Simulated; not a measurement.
# Geometry relaxation, with input and output: SiO2 (part 1 of 3)

SiO2 (12 atoms in the cell), computed with DFT LDA, scalar-relativistic, plane waves, PAW, no spin polarisation.

The structure derives from a Materials Project entry. It belongs to a series of runs on one base structure; here: biaxial strain in the a-b plane, c and atoms relaxed: -1.0 %. Figures and captions count atoms from 1; the log counts them from 0 in places.

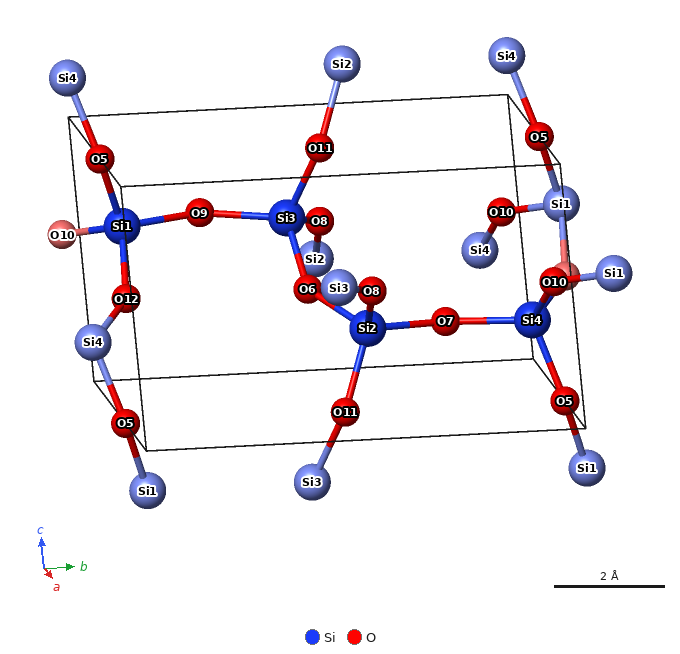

The input geometry (ball-and-stick view of the cell of the calculation, set on other vectors, seen slightly off an axis; neighbours outside the cell are drawn fainter; atoms are numbered from 1 in the order of the input). An atom can appear more than once, as a periodic image.

The input:
```yaml
crystal:
  lattice:
    - [8.1704558384, 0.0, 0.0]
    - [0.0, 4.3374741641, 2.4540060068]
    - [0.0, -4.3714698878, 2.5140937054]
  atoms:
    - { symbol: Si, position: [0.937356188, 0.6690029844, 0.339959951] }
    - { symbol: Si, position: [0.437356188, 0.339959951, 0.6690029844] }
    - { symbol: Si, position: [0.562643812, 0.6690029844, 0.339959951] }
    - { symbol: Si, position: [0.062643812, 0.339959951, 0.6690029844] }
    - { symbol: O, position: [0.0, 0.6037126045, 0.6037126045] }
    - { symbol: O, position: [0.5430866212, 0.0320745828, 0.4643074862] }
    - { symbol: O, position: [0.25, 0.2607978245, 0.5750919478] }
    - { symbol: O, position: [0.4569133788, 0.4643074862, 0.0320745828] }
    - { symbol: O, position: [0.75, 0.5750919478, 0.2607978245] }
    - { symbol: O, position: [0.0430866212, 0.4643074862, 0.0320745828] }
    - { symbol: O, position: [0.5, 0.6037126045, 0.6037126045] }
    - { symbol: O, position: [0.9569133788, 0.0320745828, 0.4643074862] }
basis:
  ecutwfc: 420
kpoints:
  mp_grid: { grid: [4, 6, 6] }
hamiltonian:
  xc: lda
scf:
  occupations: { method: gaussian, width: 0.02 }
output:
  forces: true
  stress: true
  eigenvalues: true
  write_density: true
  write_potential: true
  elf: true
  volumetric_format: npy
relax:
  adjacent_minimum: "off"
  f_tol: 0.008
  max_steps: 40
  cell: { stress_tol: 0.015, fix: [a, b, gamma] }
```

Machine: 2 threads of Intel Xeon (Granite Rapids), 32 GiB of memory available, shared host.

Run as:
```bash
dft run input.yaml --threads 2 --pin off --max-ram 5120MiB --backend cpu --events-out ev --progress --plain --runs-dir out
```

The program's output:
```
Engine: dft, x86_64-unknown-linux-gnu
Pseudopotentials: kind: paw
Pseudopotential: Si, paw, valence charge 4, recommended cutoff 420 eV (normal), Si.paw
Pseudopotential: O, paw, valence charge 6, recommended cutoff 420 eV (normal), O.paw
Functional definition: SPW92
  exchange = slater_x
  correlation = pw_c
Crystal: 12 atoms, lattice volume = 176.747 Å³
Basis set: ecut = 420 eV, 3441 PW (Γ)
Bands: 44, of which v1, the nominal top of the filled ones, is band 32 counted from 1 (31 counted from 0)
Symmetry: 2 space group operations
Space group: Pm (ITA 6), of the structure as read, at distance tolerance 5.6e-5 Å
k-points: 60 of 144 (time reversal used)
Non-local potential: Si, projectors of the file, l = 0: 2, l = 1: 2, l = 2: 2
Non-local potential: O, projectors of the file, l = 0: 2, l = 1: 2, l = 2: 1
PAW form: soft (Blöchl's): semilocal exchange-correlation on the pseudo side does not see the compensation charge
PAW frozen core: Si, regenerated for the run's functional, and the local potential with it (the file was generated under x = pbe(κ = 0.804, μ = 0.2195149727645171), c = pbe(β = 0.06672455060314922))
PAW frozen core: O, regenerated for the run's functional, and the local potential with it (the file was generated under x = pbe(κ = 0.804, μ = 0.2195149727645171), c = pbe(β = 0.06672455060314922))
PAW one-centre angular grid: Si, 110 points (default); XC on 64 Gauss nodes
PAW one-centre angular grid: O, 110 points (default); XC on 64 Gauss nodes
Initial density: superposition of atomic densities (neutral atoms: chi_scale 0, normalization atom), corrected by the library's trained network
Initial wavefunctions: pseudopotential atomic-orbital guess
Functional: x = slater, c = lda
SCF iter   1: F=—  HF=-6890.755367 eV  |F-HF|=—  |Δ(HF+E_count)|=         —  Δρ=1.18e-2  dr2=2.19e-1  ethr=1.77e-3  ⟨swp⟩=8.0  Hψ=14215  notcnv=0  defer=47
preconditioner: auto → Resta (q_TF=auto, 2.303 Å⁻¹)  ε∞=2.8  [insulator: Δε(μ)=5.533 eV  Ē_g=16.455 eV  σ=0.020 eV  W_gap=1.00  n_scr=34 (ndim 8)  ℏωp=22.3 eV  f_vac=0.252  D(μ)=0.00/eV (n_scr^D=0)  ε∞_Penn≈2.8]
SCF iter   2: F=—  HF=-6890.692986 eV  |F-HF|=—  |Δ(HF+E_count)|=   6.24e-2  Δρ=3.22e-3  dr2=5.85e-3  ethr=3.43e-4  ⟨swp⟩=2.4  Hψ=5017  notcnv=0  defer=313
SCF iter   3: F=—  HF=-6890.691394 eV  |F-HF|=—  |Δ(HF+E_count)|=   1.59e-3  Δρ=1.44e-3  dr2=1.98e-3  ethr=9.14e-6  ⟨swp⟩=2.9  Hψ=4411  notcnv=0  defer=313
SCF iter   4: F=—  HF=-6890.690829 eV  |F-HF|=—  |Δ(HF+E_count)|=   5.65e-4  Δρ=2.76e-4  dr2=1.23e-4  ethr=3.10e-6  ⟨swp⟩=1.0  Hψ=2327  notcnv=0  defer=313
SCF iter   5: F=—  HF=-6890.690828 eV  |F-HF|=—  |Δ(HF+E_count)|=   1.54e-6  Δρ=1.44e-4  dr2=2.94e-5  ethr=1.92e-7  ⟨swp⟩=2.0  Hψ=3608  notcnv=0  defer=313
SCF iter   6: F=—  HF=-6890.690729 eV  |F-HF|=—  |Δ(HF+E_count)|=   9.89e-5  Δρ=1.87e-5  dr2=7.28e-7  ethr=4.59e-8  ⟨swp⟩=2.0  Hψ=3763  notcnv=0  defer=313
SCF iter   7: F=-6890.690730 eV  HF=-6890.690730 eV  |F-HF|=8.68e-8  |Δ(HF+E_count)|=   1.01e-6  Δρ=4.30e-6  dr2=3.23e-8  ethr=1.56e-10  ⟨swp⟩=17.1  Hψ=21370  notcnv=0
SCF 1 converged in 7 iterations: F = -6890.690730 eV  dr2 = 3.23e-8
  greatest PAW one-centre occupation: 0.859 electrons in one spin orbital (limit 2), on the O atom at site 6 (counted from 0), in its partial waves of l = 0
relax step   1: F+E_penalty+E_count = -6890.69072980 eV  Δ(F+E_penalty+E_count) = +0.000e0 eV  max|allowed force component| = 4.894e-1 eV/Å  Δτ_max = 0.0000 Å  P = +2.423 GPa  Ω = 176.747 Å³  fix = [a, b, gamma]  reactions: a +3.994, b +3.722 GPa  (7 SCF iters, dr2 threshold 1.00e-7 eV, accepted)
Crystal: 12 atoms, lattice volume = 176.819 Å³
Initial density: handed on by an earlier stage of this run
Initial wavefunctions: those handed on with the density
iter 1 solved again at ethr=2.05e-6 eV; its pass at ethr=3.10e-3 eV (dr2=1.31e-3 eV) is discarded
SCF iter   1: F=—  HF=-6890.704377 eV  |F-HF|=—  |Δ(HF+E_count)|=         —  Δρ=1.02e-3  dr2=1.28e-3  ethr=2.05e-6  ⟨swp⟩=3.8  Hψ=10977  notcnv=0
preconditioner: auto → Resta (q_TF=auto, 2.303 Å⁻¹)  ε∞=2.8  [insulator: Δε(μ)=5.683 eV  Ē_g=16.558 eV  σ=0.020 eV  W_gap=1.00  n_scr=34 (ndim 8)  ℏωp=22.3 eV  f_vac=0.241  D(μ)=0.00/eV (n_scr^D=0)  ε∞_Penn≈2.8]
SCF iter   2: F=—  HF=-6890.703969 eV  |F-HF|=—  |Δ(HF+E_count)|=   4.07e-4  Δρ=4.11e-4  dr2=2.58e-4  ethr=1.99e-6  ⟨swp⟩=2.3  Hψ=4132  notcnv=0
SCF iter   3: F=—  HF=-6890.703786 eV  |F-HF|=—  |Δ(HF+E_count)|=   1.83e-4  Δρ=1.95e-4  dr2=4.92e-5  ethr=4.02e-7  ⟨swp⟩=2.2  Hψ=4022  notcnv=0
SCF iter   4: F=—  HF=-6890.703774 eV  |F-HF|=—  |Δ(HF+E_count)|=   1.28e-5  Δρ=3.81e-5  dr2=3.54e-6  ethr=7.69e-8  ⟨swp⟩=2.0  Hψ=3995  notcnv=0
SCF iter   5: F=-6890.703774 eV  HF=-6890.703774 eV  |F-HF|=2.82e-7  |Δ(HF+E_count)|=   1.43e-7  Δρ=2.41e-5  dr2=7.55e-7  ethr=1.87e-9  ⟨swp⟩=13.8  Hψ=22362  notcnv=0
SCF 2 converged in 5 iterations: F = -6890.703774 eV  dr2 = 7.55e-7
relax step   2: F+E_penalty+E_count = -6890.70377351 eV  Δ(F+E_penalty+E_count) = -1.304e-2 eV  max|allowed force component| = 3.203e-1 eV/Å  Δτ_max = 0.0075 Å  P = +2.054 GPa  Ω = 176.819 Å³  energy of the carried Pulay correction = -3.235e-4 eV  fix = [a, b, gamma]  reactions: a +3.350, b +3.027 GPa  (5 SCF iters, dr2 threshold 1.20e-6 eV, accepted)
Crystal: 12 atoms, lattice volume = 175.858 Å³
Basis set: ecut = 420 eV, 3427 PW (Γ)
iter 1 solved again at ethr=5.64e-5 eV; its pass at ethr=3.10e-3 eV (dr2=3.61e-2 eV) is discarded
SCF iter   1: F=—  HF=-6890.746114 eV  |F-HF|=—  |Δ(HF+E_count)|=         —  Δρ=5.40e-3  dr2=3.73e-2  ethr=5.64e-5  ⟨swp⟩=3.9  Hψ=13511  notcnv=0
preconditioner: auto → Resta (q_TF=auto, 2.305 Å⁻¹)  ε∞=2.8  [insulator: Δε(μ)=5.666 eV  Ē_g=16.485 eV  σ=0.020 eV  W_gap=1.00  n_scr=34 (ndim 8)  ℏωp=22.4 eV  f_vac=0.234  D(μ)=0.00/eV (n_scr^D=0)  ε∞_Penn≈2.8]
SCF iter   2: F=—  HF=-6890.733589 eV  |F-HF|=—  |Δ(HF+E_count)|=   1.25e-2  Δρ=2.59e-3  dr2=8.86e-3  ethr=5.64e-5  ⟨swp⟩=3.1  Hψ=4809  notcnv=0
SCF iter   3: F=—  HF=-6890.730407 eV  |F-HF|=—  |Δ(HF+E_count)|=   3.18e-3  Δρ=9.32e-4  dr2=1.04e-3  ethr=1.38e-5  ⟨swp⟩=2.1  Hψ=4799  notcnv=0
SCF iter   4: F=—  HF=-6890.730046 eV  |F-HF|=—  |Δ(HF+E_count)|=   3.61e-4  Δρ=2.12e-4  dr2=5.73e-5  ethr=1.63e-6  ⟨swp⟩=2.0  Hψ=4035  notcnv=0
SCF iter   5: F=—  HF=-6890.730050 eV  |F-HF|=—  |Δ(HF+E_count)|=   3.90e-6  Δρ=5.92e-5  dr2=5.60e-6  ethr=8.95e-8  ⟨swp⟩=2.4  Hψ=4321  notcnv=0
SCF iter   6: F=-6890.730051 eV  HF=-6890.730051 eV  |F-HF|=1.20e-7  |Δ(HF+E_count)|=   1.36e-6  Δρ=2.56e-5  dr2=1.19e-6  ethr=1.87e-9  ⟨swp⟩=13.4  Hψ=22063  notcnv=0
SCF 3 converged in 6 iterations: F = -6890.730051 eV  dr2 = 1.19e-6
  Residual-converged pass: ⟨swp⟩=1.0  Hψ=2880  notcnv=0  max |occ|·‖R‖ = 7.0e-9 eV (tolerance 1.0e-8 eV)  dr2=1.19e-6  dr2_onsite=5.14e-8  max |Δocc| = 0.0e0
  greatest PAW one-centre occupation: 0.858 electrons in one spin orbital (limit 2), on the O atom at site 10 (counted from 0), in its partial waves of l = 0
relax step   3: F+E_penalty+E_count = -6890.73005144 eV  Δ(F+E_penalty+E_count) = -2.628e-2 eV  max|allowed force component| = 2.285e-2 eV/Å  Δτ_max = 0.0504 Å  P = +0.523 GPa  Ω = 175.858 Å³  energy of the carried Pulay correction = +3.992e-3 eV  fix = [a, b, gamma]  reactions: a +0.906, b +0.784 GPa  (6 SCF iters, dr2 threshold 1.20e-6 eV, accepted)
Crystal: 12 atoms, lattice volume = 175.907 Å³
iter 1 solved again at ethr=4.80e-6 eV; its pass at ethr=3.10e-3 eV (dr2=3.07e-3 eV) is discarded
SCF iter   1: F=—  HF=-6890.731804 eV  |F-HF|=—  |Δ(HF+E_count)|=         —  Δρ=1.64e-3  dr2=3.43e-3  ethr=4.80e-6  ⟨swp⟩=4.1  Hψ=12546  notcnv=0  defer=1
preconditioner: auto → Resta (q_TF=auto, 2.305 Å⁻¹)  ε∞=2.8  [insulator: Δε(μ)=5.685 eV  Ē_g=16.495 eV  σ=0.020 eV  W_gap=1.00  n_scr=34 (ndim 8)  ℏωp=22.4 eV  f_vac=0.234  D(μ)=0.00/eV (n_scr^D=0)  ε∞_Penn≈2.8]
SCF iter   2: F=—  HF=-6890.730718 eV  |F-HF|=—  |Δ(HF+E_count)|=   1.09e-3  Δρ=8.44e-4  dr2=8.76e-4  ethr=4.80e-6  ⟨swp⟩=2.1  Hψ=3980  notcnv=0
SCF iter   3: F=—  HF=-6890.730401 eV  |F-HF|=—  |Δ(HF+E_count)|=   3.17e-4  Δρ=1.42e-4  dr2=2.64e-5  ethr=1.37e-6  ⟨swp⟩=2.1  Hψ=3818  notcnv=0
SCF iter   4: F=—  HF=-6890.730304 eV  |F-HF|=—  |Δ(HF+E_count)|=   9.71e-5  Δρ=8.37e-5  dr2=9.48e-6  ethr=4.13e-8  ⟨swp⟩=2.0  Hψ=4499  notcnv=0
SCF iter   5: F=—  HF=-6890.730302 eV  |F-HF|=—  |Δ(HF+E_count)|=   1.56e-6  Δρ=2.28e-5  dr2=8.84e-7  ethr=1.48e-8  ⟨swp⟩=2.0  Hψ=3811  notcnv=0
SCF iter   6: F=—  HF=-6890.730302 eV  |F-HF|=—  |Δ(HF+E_count)|=   1.76e-7  Δρ=6.89e-6  dr2=7.01e-8  ethr=1.38e-9  ⟨swp⟩=2.1  Hψ=3846  notcnv=0
SCF iter   7: F=-6890.730302 eV  HF=-6890.730302 eV  |F-HF|=3.57e-9  |Δ(HF+E_count)|=   5.51e-9  Δρ=1.36e-6  dr2=3.27e-9  ethr=5.86e-11  ⟨swp⟩=10.8  Hψ=18238  notcnv=0
SCF 4 converged in 7 iterations: F = -6890.730302 eV  dr2 = 3.27e-9
  greatest PAW one-centre occupation: 0.858 electrons in one spin orbital (limit 2), on the O atom at site 11 (counted from 0), in its partial waves of l = 0
relax step   4: F+E_penalty+E_count = -6890.73030219 eV  Δ(F+E_penalty+E_count) = -2.507e-4 eV  max|allowed force component| = 3.619e-3 eV/Å  Δτ_max = 0.0177 Å  P = +0.496 GPa  Ω = 175.907 Å³  energy of the carried Pulay correction = +3.772e-3 eV  fix = [a, b, gamma]  reactions: a +0.855, b +0.645 GPa  (7 SCF iters, dr2 threshold 3.75e-8 eV, accepted)
Initial wavefunctions: pseudopotential atomic-orbital guess (no wavefunctions were taken with the density)
iter 1 solved again at ethr=3.36e-7 eV; its pass at ethr=3.10e-3 eV (dr2=2.15e-4 eV) is discarded
SCF iter   1: F=—  HF=-6890.727117 eV  |F-HF|=—  |Δ(HF+E_count)|=         —  Δρ=6.28e-5  dr2=8.68e-7  ethr=3.36e-7  ⟨swp⟩=4.0  Hψ=20781  notcnv=0
preconditioner: auto → Resta (q_TF=auto, 2.305 Å⁻¹)  ε∞=2.8  [insulator: Δε(μ)=5.685 eV  Ē_g=16.496 eV  σ=0.020 eV  W_gap=1.00  n_scr=34 (ndim 8)  ℏωp=22.4 eV  f_vac=0.234  D(μ)=0.00/eV (n_scr^D=0)  ε∞_Penn≈2.8]
SCF iter   2: F=—  HF=-6890.727026 eV  |F-HF|=—  |Δ(HF+E_count)|=   9.09e-5  Δρ=3.05e-5  dr2=2.34e-7  ethr=1.36e-9  ⟨swp⟩=2.0  Hψ=4392  notcnv=0
SCF iter   3: F=—  HF=-6890.727026 eV  |F-HF|=—  |Δ(HF+E_count)|=   4.80e-7  Δρ=9.89e-6  dr2=2.79e-8  ethr=3.65e-10  ⟨swp⟩=2.3  Hψ=4060  notcnv=0
SCF iter   4: F=—  HF=-6890.727026 eV  |F-HF|=—  |Δ(HF+E_count)|=   4.08e-8  Δρ=7.06e-7  dr2=5.62e-10  ethr=4.36e-11  ⟨swp⟩=2.0  Hψ=4008  notcnv=0
SCF iter   5: F=—  HF=-6890.727026 eV  |F-HF|=—  |Δ(HF+E_count)|=  2.64e-11  Δρ=1.96e-7  dr2=5.99e-11  ethr=1.00e-12  ⟨swp⟩=2.2  Hψ=4362  notcnv=0
SCF iter   6: F=—  HF=-6890.727026 eV  |F-HF|=—  |Δ(HF+E_count)|=  2.36e-11  Δρ=1.39e-7  dr2=2.50e-11  ethr=1.00e-12  ⟨swp⟩=6.8  Hψ=12492  notcnv=0
SCF iter   7: F=-6890.727026 eV  HF=-6890.727026 eV  |F-HF|=0.00e0  |Δ(HF+E_count)|=  1.82e-12  Δρ=3.76e-8  dr2=1.90e-12  ethr=1.00e-12  ⟨swp⟩=5.6  Hψ=10459  notcnv=0
SCF 5 converged in 7 iterations: F = -6890.727026 eV  dr2 = 1.90e-12
```

Time and hardware: the LDA cell relaxation behind this (12 atoms in its input) took 88 s (wall time) on 2 threads of Intel Xeon 6975P-C (Granite Rapids). The machine was shared, so the time is rough. The program was a development build.
